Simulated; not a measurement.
System: Sr2IrO4.

Space group I4/mmm; the calculation finds a residual pressure of about 3 GPa at this fixed cell; spin-polarised. It comes out metallic at this level (no Hubbard term), which in such compounds can be an artefact. Net moment 0.3 μB in the 7-atom cell of the calculation; other magnetic orders weren't tried. The cell comes from a database of computed structures, not from a measurement.

Input

```
crystal:
  lattice:
    - [0.0, -3.9160361228, 0.0]
    - [3.9160361228, 0.0, 0.0]
    - [-1.9580180614, 1.9580180614, 6.3201697511]
  atoms:
    - { symbol: Sr, position: [0.64585507, 0.64585507, 0.29171014] }
    - { symbol: Sr, position: [0.35414493, 0.35414493, 0.70828986] }
    - { symbol: Ir, position: [0.0, 0.0, 0.0], spin: 1.0 }
    - { symbol: O, position: [0.0, 0.5, 0.0] }
    - { symbol: O, position: [0.5, 0.0, 0.0] }
    - { symbol: O, position: [0.83741106, 0.83741106, 0.67482212] }
    - { symbol: O, position: [0.16258894, 0.16258894, 0.32517788] }
magnetization:
  spin_polarized: true
basis:
  ecutwfc: 420
  fft_grid_basis: typed
kpoints:
  mp_grid: { grid: [8, 8, 8] }
hamiltonian:
  xc: pbe
scf:
  occupations: { method: gaussian, width: 0.05 }
output:
  forces: true
  stress: true
  eigenvalues: true
  bader: true
  write_density: true
  volumetric_format: npy
  populations: true
  elf: true
```

Launched as:

```sh
dft run input.yaml --threads 2 --pin off --max-ram 4096MiB --backend cpu --events-out ev --progress --plain --runs-dir out
```

The picture shows the conventional cell (a = 3.92 Å, b = 3.92 Å, c = 12.64 Å, α = 90.00°, β = 90.00°, γ = 90.00°).

Theory: DFT PBE, scalar-relativistic, plane waves, PAW.

Question: How does the converged density differ from a superposition of free atoms?

Answer: Ir–O (1.96 Å): Δρ is −0.16 e/Å³ at the midpoint (close to a masked core, so read it with care).
- O–Sr (2.42 Å): Δρ is +0.010 e/Å³ at the midpoint (close to a masked core, so read it with care).
- Ir–Sr (3.33 Å): Δρ is −0.04 e/Å³ at the midpoint.
- Over the whole cell, outside the masked cores, the largest gain lies at the edge of the masked core of O, and the largest loss lies at the edge of the masked core of Ir.
- The rearranged charge, half the integral of |Δρ|, is about 0.27 e an atom.
- Bader charges: Sr +1.56, Ir +1.68 and O −1.28 to −1.12 e.

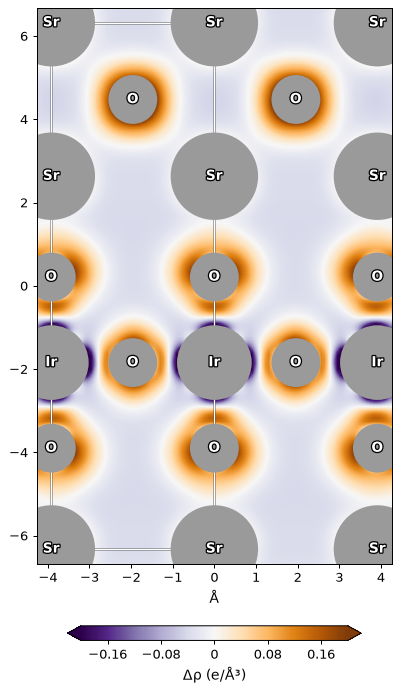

Computed deformation density: a map on the (010) plane of the conventional cell, with grey discs over the atomic cores.

Cores are masked to 1.0 Å (Sr), 0.9 Å (Ir) and 0.6 Å (O).

In a PAW calculation such maps are meaningful between the atoms, not at the nuclei.

The run took 2.2 min on 2 threads of AMD EPYC (Zen 3), on a shared host, peak memory 0.61 GiB.
